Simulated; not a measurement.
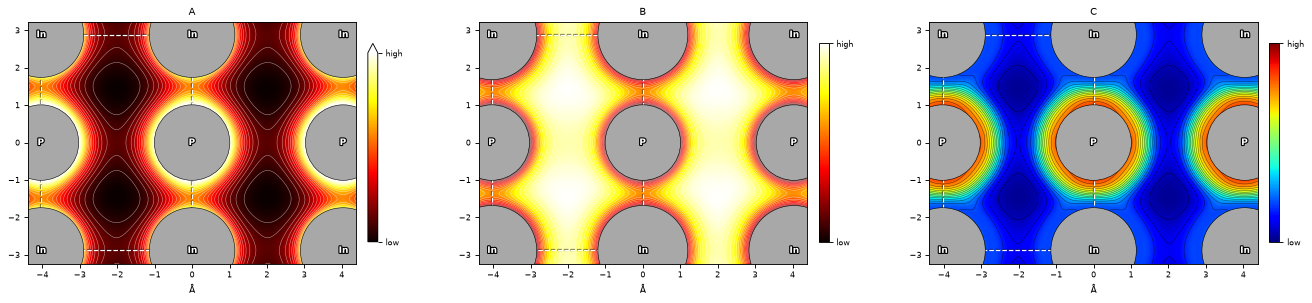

InP: 3 fields on the (100) plane of the conventional cell, with unlabelled colour scales. Grey discs cover the atomic cores.

Space group I4/mmm; changed on purpose from its base cell (zz strain of +1 %, PAW files); computed pressure about −6 GPa in this cell.

Theory: DFT, PBE, PAW with the program's default frozen-core files, scalar-relativistic.

> Match the panels to the quantities (electron localisation function, electrostatic potential energy of an electron and valence pseudo-density).

Panel A: valence pseudo-density. Panel B: electrostatic potential energy of an electron (low next to the atoms, rising into the space between them). Panel C: electron localisation function. From the grid: In–P (2.88 Å): the density is about 0.25 e/Å³ at the midpoint; the ELF peaks at about 0.85 in the valence shell of P, 0.9 Å from its nucleus, and drops to about 0.20 between the two atoms.

Cost: the run behind this (2 atoms in its input) took 5.6 s on one thread of Intel Xeon Platinum 8488C (Sapphire Rapids), with a peak memory of 0.47 GiB. The host was shared with other jobs. The program was a development build.
